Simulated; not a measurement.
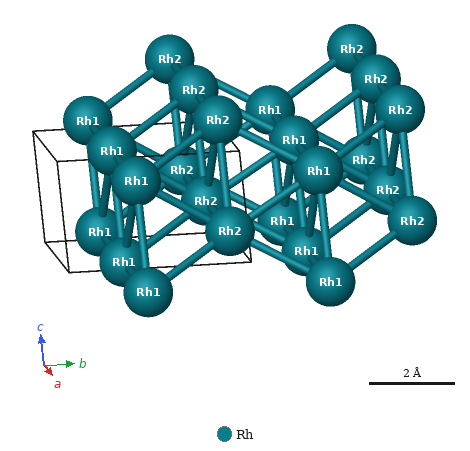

The structure (ball-and-stick view of the cell of the calculation, set on other vectors, repeated 3 × 2 × 2, seen slightly off an axis; atoms are numbered from 1 in the order of the input). An atom can appear more than once, as a periodic image. Near neighbours in the periodic cell (some may lie outside the picture): Rh has 10 Rh at 2.57 to 2.73 Å.

# Rh: one change and its effect

System: Rh (2 atoms in the cell).
Method of run A: DFT PBEsol, scalar-relativistic, plane waves, PAW, no spin polarisation.

The structure derives from a Materials Project entry. Text and figures count atoms from 1; the logs count them from 0 in places.

Input file, run A:
```yaml
crystal:
  lattice:
    - [2.7309790422, 0.0, 0.0]
    - [-1.3654895211, 2.3650972278, 0.0]
    - [0.0, 0.0, 4.428489]
  atoms:
    - { symbol: Rh, position: [0.493393612, 0.2064886538, 0.75] }
    - { symbol: Rh, position: [0.3333333333, 0.6666666667, 0.25] }
basis:
  ecutwfc: 420
kpoints:
  mp_grid: { grid: [18, 18, 12] }
hamiltonian:
  xc: pbesol
scf:
  occupations: { method: gaussian, width: 0.15 }
output:
  forces: true
  stress: true
  eigenvalues: true
```

Launched with:
```bash
dft run input.yaml --threads 1 --pin off --max-ram 2560MiB --backend cpu --events-out ev --progress --plain --runs-dir out
```

Hardware: 1 thread of AMD EPYC (Zen 3), 32 GiB of memory available, shared host.

Output, shortened to warnings, some set-up lines, iterations and results (run A):
```
Basis set: ecut = 420 eV, 573 PW (Γ), exchange–correlation on 40×40×60 points (8 copies of the dense FFT grid, shifted against one another)
Symmetry: 4 space group operations
k-points: 1148 of 3888
Initial density: superposition of atomic densities (neutral atoms: chi_scale 0, normalization atom), corrected by the library's trained network
[...]
SCF iter   1: F=—  HF=-12677.109598 eV  |F-HF|=—  |Δ(HF+E_count)|=         —  Δρ=1.19e-2  dr2=2.68e-2  ethr=1.77e-3  ⟨swp⟩=4.6  Hψ=90780  notcnv=0
SCF iter   2: F=—  HF=-12677.105769 eV  |F-HF|=—  |Δ(HF+E_count)|=   3.83e-3  Δρ=5.94e-3  dr2=7.04e-3  ethr=7.87e-5  ⟨swp⟩=1.9  Hψ=42332  notcnv=0
SCF iter   3: F=—  HF=-12677.103498 eV  |F-HF|=—  |Δ(HF+E_count)|=   2.27e-3  Δρ=5.34e-4  dr2=3.35e-5  ethr=2.07e-5  ⟨swp⟩=2.0  Hψ=34032  notcnv=0
SCF iter   4: F=—  HF=-12677.103525 eV  |F-HF|=—  |Δ(HF+E_count)|=   2.67e-5  Δρ=2.85e-4  dr2=7.60e-6  ethr=9.84e-8  ⟨swp⟩=2.0  Hψ=41459  notcnv=0
SCF iter   5: F=-12677.103523 eV  HF=-12677.103523 eV  |F-HF|=1.00e-8  |Δ(HF+E_count)|=   2.05e-6  Δρ=3.86e-5  dr2=8.10e-8  ethr=2.24e-8  ⟨swp⟩=2.1  Hψ=43841  notcnv=0
SCF iter   6: F=-12677.103523 eV  HF=-12677.103523 eV  |F-HF|=3.31e-9  |Δ(HF+E_count)|=   2.07e-8  Δρ=6.07e-6  dr2=5.67e-9  ethr=2.38e-10  ⟨swp⟩=2.7  Hψ=84098  notcnv=0
SCF 1 converged in 6 iterations: F = -12677.103523 eV  dr2 = 5.67e-9
SCF converged after 6 iterations
Free energy (F): -12677.103523 eV
Harris-Foulkes:  -12677.103523 eV  (|F-HF|=3.31e-9)
Internal energy: -12677.061099 eV  (E = F + TS)
E sigma→0 (E₀):  -12677.082311 eV
Entropy (-TS):   -0.042423 eV (-21.212 meV/atom)
Fermi energy:    21.106557 eV
--- Per-component energies (eV) ---
  E_band       = -206.740768
  E_kinetic    = 1144.665535
  E_local      = -3236.908283  (includes V_loc(G=0)·N_el)
  E_nonlocal   = 713.682648
  E_hartree    = 1135.016058
  E_xc         = -440.123429
  E_vxc        = -554.459204  (∫ρ·V_xc dr)
  E_paw        = -7047.955843  (= ΣΔE_a)
  E_vpaw       = -543.754559  (= ΣTr[D̂ρ^β])
  E_aug_tail   = 0.001662  (compensation charges beyond the density's cutoff)
  E_ewald      = -4945.991848
  E_core_change = 0.552399  (= ΣΔE_core)
  E_smearing   = -0.042423  (= −TS)
  E_closure    = 0.000000  (closes the sum)
  Σ components = -12677.103523   (vs F -12677.103523, Δ=0.00e0)
--- Forces (eV/Å), atoms counted from 1 ---
  atom   1  Rh     0.58670468     0.78311382     0.00000000
  atom   2  Rh    -0.58670468    -0.78311382     0.00000000
  max |Σ_I F_I| component: 1.11e-16 eV/Å
--- Stress (GPa, compression-positive) ---
      -15.150044      -0.209118       0.000000
       -0.209134     -11.043175       0.000000
        0.000000       0.000000      -2.789158
  P = ⅓ Tr σ = -9.6608 GPa (-96.608 kbar)
```

The input of run B differs as follows (lines with − go, lines with + come):
```diff
-    - { symbol: Rh, position: [0.493393612, 0.2064886538, 0.75] }
+    - { symbol: Rh, position: [0.5800301394, 0.2699109936, 0.75] }
```

Predict how the results change.

With the same functional and potentials, run B lies 90.8 meV per atom lower. The pressure goes from −9.66 to −12.43 GPa. The largest force goes from 0.979 to 0.665 eV/Å. The number of SCF iterations is the same.

Output, shortened to warnings, some set-up lines, iterations and results (run B):
```
Basis set: ecut = 420 eV, 573 PW (Γ), exchange–correlation on 40×40×60 points (8 copies of the dense FFT grid, shifted against one another)
Symmetry: 4 space group operations
k-points: 1148 of 3888
Initial density: superposition of atomic densities (neutral atoms: chi_scale 0, normalization atom), corrected by the library's trained network
[...]
SCF iter   1: F=—  HF=-12677.292304 eV  |F-HF|=—  |Δ(HF+E_count)|=         —  Δρ=1.26e-2  dr2=3.11e-2  ethr=1.77e-3  ⟨swp⟩=4.6  Hψ=90581  notcnv=0
SCF iter   2: F=—  HF=-12677.287751 eV  |F-HF|=—  |Δ(HF+E_count)|=   4.55e-3  Δρ=6.47e-3  dr2=8.41e-3  ethr=9.14e-5  ⟨swp⟩=1.5  Hψ=38433  notcnv=0
SCF iter   3: F=—  HF=-12677.285124 eV  |F-HF|=—  |Δ(HF+E_count)|=   2.63e-3  Δρ=4.69e-4  dr2=2.31e-5  ethr=2.47e-5  ⟨swp⟩=2.0  Hψ=33938  notcnv=0
SCF iter   4: F=—  HF=-12677.285155 eV  |F-HF|=—  |Δ(HF+E_count)|=   3.13e-5  Δρ=1.74e-4  dr2=2.71e-6  ethr=6.81e-8  ⟨swp⟩=2.1  Hψ=42027  notcnv=0
SCF iter   5: F=-12677.285155 eV  HF=-12677.285155 eV  |F-HF|=2.53e-9  |Δ(HF+E_count)|=   7.05e-7  Δρ=3.06e-5  dr2=5.27e-8  ethr=7.98e-9  ⟨swp⟩=2.3  Hψ=43039  notcnv=0
SCF iter   6: F=-12677.285155 eV  HF=-12677.285155 eV  |F-HF|=7.04e-10  |Δ(HF+E_count)|=   8.63e-9  Δρ=3.25e-6  dr2=1.44e-9  ethr=1.55e-10  ⟨swp⟩=1.8  Hψ=76884  notcnv=0
SCF 1 converged in 6 iterations: F = -12677.285155 eV  dr2 = 1.44e-9
SCF converged after 6 iterations
Free energy (F): -12677.285155 eV
Harris-Foulkes:  -12677.285155 eV  (|F-HF|=7.04e-10)
Internal energy: -12677.243006 eV  (E = F + TS)
E sigma→0 (E₀):  -12677.264080 eV
Entropy (-TS):   -0.042149 eV (-21.074 meV/atom)
Fermi energy:    21.196135 eV
--- Per-component energies (eV) ---
  E_band       = -207.315241
  E_kinetic    = 1143.915039
  E_local      = -3227.898996  (includes V_loc(G=0)·N_el)
  E_nonlocal   = 713.084854
  E_hartree    = 1130.622695
  E_xc         = -440.032770
  E_vxc        = -554.337656  (∫ρ·V_xc dr)
  E_paw        = -7047.668816  (= ΣΔE_a)
  E_vpaw       = -543.325078  (= ΣTr[D̂ρ^β])
  E_aug_tail   = 0.001652  (compensation charges beyond the density's cutoff)
  E_ewald      = -4949.819063
  E_core_change = 0.552399  (= ΣΔE_core)
  E_smearing   = -0.042149  (= −TS)
  E_closure    = -0.000000  (closes the sum)
  Σ components = -12677.285155   (vs F -12677.285155, Δ=0.00e0)
--- Forces (eV/Å), atoms counted from 1 ---
  atom   1  Rh     0.43020005     0.50723163     0.00000000
  atom   2  Rh    -0.43020005    -0.50723163     0.00000000
  max |Σ_I F_I| component: 5.55e-17 eV/Å
--- Stress (GPa, compression-positive) ---
      -13.935720      -0.685248       0.000000
       -0.685251     -11.626461       0.000000
        0.000000       0.000000     -11.732432
  P = ⅓ Tr σ = -12.4315 GPa (-124.315 kbar)
```

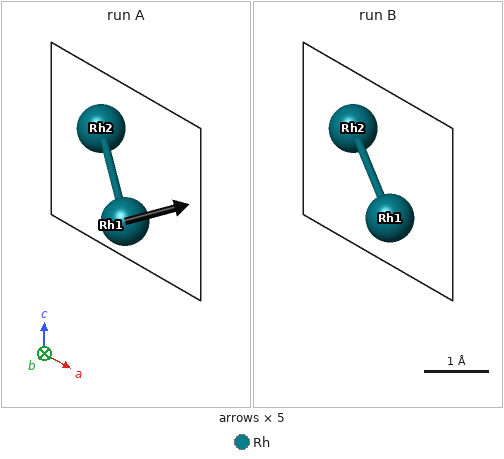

The two input geometries at one scale (ball-and-stick view of the cell of the calculation, set on other vectors, along the b axis). The black arrows on the first give the shifts of the atoms relative to the cell, magnified 5 times. The atom that moves furthest is Rh1 (0.21 Å). The lattice vectors keep their values. Among the contacts that change: Rh1–Rh2 2.977 → 2.843 Å.

The two runs side by side:

```tsv
quantity	run A	run B
outcome	converged	converged
free energy per atom (eV)	−6338.5518	−6338.6426
energy per atom, smearing taken to zero (eV)	−6338.5412	−6338.6320
gap on the mesh (eV)	0.00	0.00
pressure (GPa)	−9.66	−12.43
largest force (eV/Å)	0.979	0.665
SCF iterations	6	6
irreducible k-points	1148	1148
plane waves at Γ	573	573
wall time (shared host)	20 s	20 s
```

For run B: The cell is under a tension of 12.4 GPa at this level, so it is not at its volume of zero pressure.
